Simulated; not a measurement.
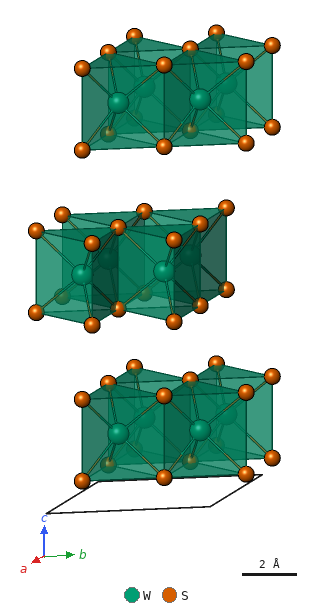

The starting point is solid WS2. The picture is a polyhedral view of the 2 × 2 repeat of the cell, outlined in the plane, without the vacuum, seen slightly off an axis.

The calculation used DFT PBEsol, scalar-relativistic, plane waves, PAW. Settings: plane-wave cutoff 420 eV; k-point mesh 12 × 12 × 1; occupations gaussian; smearing width 0.02 eV; no spin polarisation.

The variant: Biaxial strain in the a–b plane, +3.0 %, is applied. The c axis and the atoms are relaxed.

**What is the effect?**

In the plane the drawn cell goes a 6.292 → 6.481 Å (+3.0 %), b 6.292 → 6.481 Å (+3.0 %). The largest moves relative to the cell and the layer's centre, 0.11 Å, are those of S atoms. By element the largest moves are S 0.11 Å, W 0.07 Å. Among the bonded contacts that change: S–W 2.399 → 2.419 Å. The space group stays P-6m2 (No. 187). Energy change: +28.1 meV per atom. Pressure: 0.0 GPa before, −3.5 GPa after. The principal stresses (compression positive) are 0.0 GPa along the normal (+c) and −5.3 GPa across it.

The changed structure in the same view:

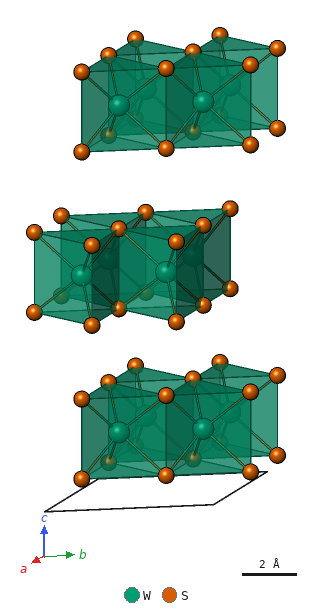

Limits of the set-up: without a dispersion correction the spacing of layers or molecules that only dispersion holds together is unreliable.

Wall times with 9 atoms in the input, where recorded: PBEsol single point, 9.2 s; PBEsol cell relaxation, 49 s. They ran on 2 threads of Arm Neoverse V2. Launch command: `dft run input.yaml --threads 2 --pin off --max-ram 5120MiB --backend cpu --events-out ev --progress --plain --runs-dir out`. The times give a sense of scale, and aren't a controlled comparison. The hosts were shared, and the program was a development build.
